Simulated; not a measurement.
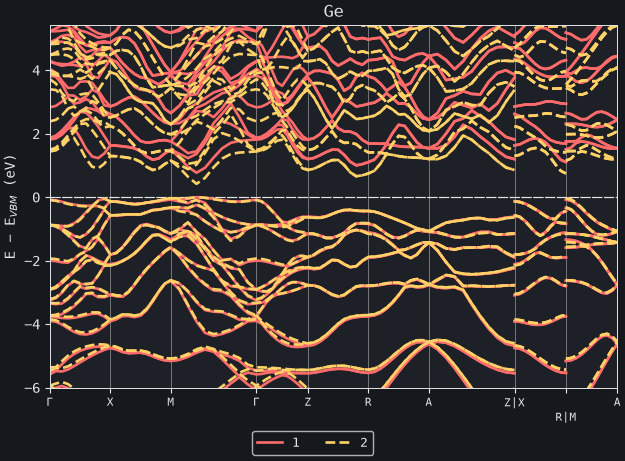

Band structures of Ge, space group P4_32_12 (No. 96), 12 atoms in the cell (a = 5.930 Å, c = 6.980 Å (tetragonal axes)), by two methods on the same cell. Each is counted from its own valence-band top.

Which curve is which? The methods: r2SCAN, PBEsol.

1 is r2SCAN; 2 is PBEsol. r2SCAN gives a gap of 0.77 eV along the path and PBEsol gives a gap of 0.42 eV along the path.

Settings. r2SCAN: built-in PAW, no spin polarisation, no spin-orbit coupling, 5×5×4 k mesh, 500 eV cutoff, Fermi-Dirac smearing of 0.05 eV. PBEsol: built-in PAW earlier set, no spin polarisation, no spin-orbit coupling, 5×5×4 k mesh, 820 eV cutoff, Fermi-Dirac smearing of 0.05 eV.

Spin-orbit coupling is left out, which matters for Ge. The PAW data sets were made with another functional. LDA, GGA and most meta-GGA functionals understate gaps. This isn't the form of Ge at room conditions, which is diamond.

Wall times with 12 atoms in the input: r2SCAN band structure, 63 s on 4 threads of AMD EPYC 7R13 (Zen 3); PBEsol band structure, 3.5 min on 4 threads of Intel Xeon Platinum 8259CL (Skylake/Cascade Lake). Each time covers all that its run computed. The hosts were shared, so the times are rough. The program was a development build.
